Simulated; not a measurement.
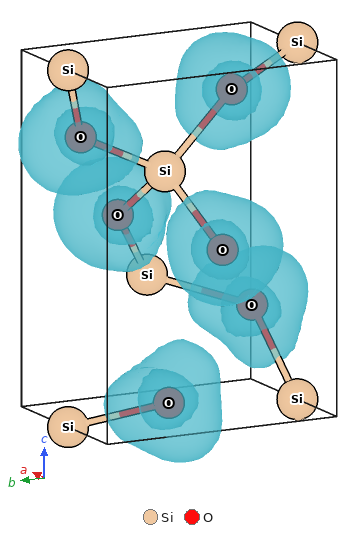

Figure 1: SiO$_{2}$. Isosurface of the ELF at 0.75 (cyan), seen at an oblique angle. Only the valence region is drawn (cores and ρ < 0.01 e/Å³ removed). Sticks mark near contacts.

Space group P1; not relaxed (largest force 1.4 eV/Å); computed pressure about −3 GPa in this cell; PAW files of the earlier set (soft_1).

Method: DFT LDA, scalar-relativistic, plane waves, PAW.

Core electrons are frozen (PAW), and the valence fields are smoothed inside the atomic spheres.

```
Si O
1.0
    -2.43246   -4.21315    0.00000
     4.86492    0.00000    0.00000
     0.00000    0.00000    5.36385
Si O
3 6
Direct
  0.98699 0.45731 0.32890
  0.53899 0.54731 0.67279
  0.47047 0.99531 0.99831
  0.69227 0.10942 0.24903
  0.86273 0.63115 0.52291
  0.44691 0.29010 0.89253
  0.62144 0.88318 0.78588
  0.25005 0.40389 0.47223
  0.13284 0.68238 0.07742
```

### Identify the bonds, lone pairs and shells in this picture.

At this value the surface marks out six regions on O in which the atom's valence shell and bonds are merged, counted in one cell of 9 atoms. Any copies at cell faces, edges or corners count once. Profiles from the grid: Si–O (1.59 Å): the ELF peaks at about 0.85 between the atoms, as expected for a polar covalent bond. Si–O (1.64 Å): the ELF peaks at about 0.85 between the atoms (a shared but strongly polarised pair).

The LDA single point behind this (9 atoms in its input) took 46 s of wall time on 2 threads of Arm Neoverse N1, with a peak memory of 0.52 GiB. Command: `dft run input.yaml --threads 2 --pin off --max-ram 4096MiB --backend cpu --events-out ev --progress --plain --runs-dir out`. The host was shared with other jobs. The program was a development build.
